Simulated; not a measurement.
System: CuO, space group Cccm (No. 66).

The given structure:
```
CELL_PARAMETERS angstrom
2.04253 -2.05036 0.00000
2.04253 2.05036 0.00000
0.00000 0.00000 5.09226
ATOMIC_POSITIONS crystal
Cu 0.00000 0.50000 0.00000
Cu 0.50000 0.00000 0.50000
O 0.50000 0.50000 0.25000
O 0.50000 0.50000 0.75000
```

Computed with an electronic-structure code: third-order Birch-Murnaghan fit to density functional energies at scaled volumes of the given relaxed cell, shape and atoms relaxed at each volume (as far as symmetry leaves them free); energies count from the fitted minimum; plane waves with PAW datasets, Γ-centred k mesh. Level: PBEsol, no spin polarisation.

wave cutoff 420 eV; k mesh 14×14×8; occupations Gaussian; smearing width 0.1 eV.

What does the calculation give for the energy above the minimum and pressure against volume? The volume takes the values 10.023, 10.343, 10.663, 10.983, 11.303 Å³/atom.

A third-order Birch–Murnaghan fit gives V0 = 10.66 Å³/atom, B0 = 153 GPa and B′ = 3.9. The energy above the minimum is 20.3 meV/atom at volume 10.023 Å³/atom and 16.7 meV/atom at 11.303 Å³/atom; the lowest computed point is at volume 10.663 Å³/atom (0.0 meV/atom), and no other minimum shows. The pressure falls from 10.73 GPa at volume 10.023 Å³/atom to −8.00 GPa at 11.303 Å³/atom, and changes sign near 10.66 Å³/atom. The solid is metallic at every point.

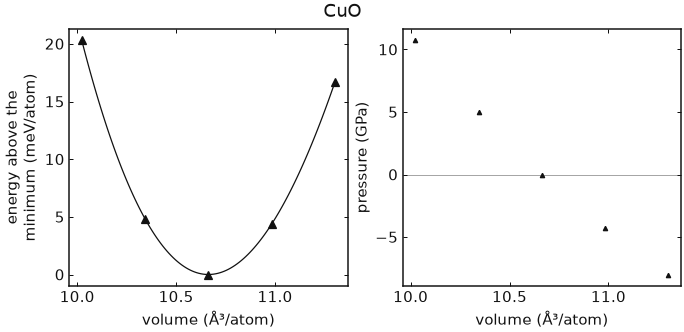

Keep in mind: no spin polarisation, a magnetic state may lie lower.

Wall times with 4 atoms in the input, where recorded: PBEsol fixed-volume relaxation (4 runs), 59 to 63 s each on one thread of Intel Xeon Platinum 8488C (Sapphire Rapids); PBEsol cell relaxation, 2.5 min on one thread of Intel Xeon Platinum 8375C (Ice Lake). Each time covers all that its run computed. The hosts were shared with other jobs. The program was a development build.
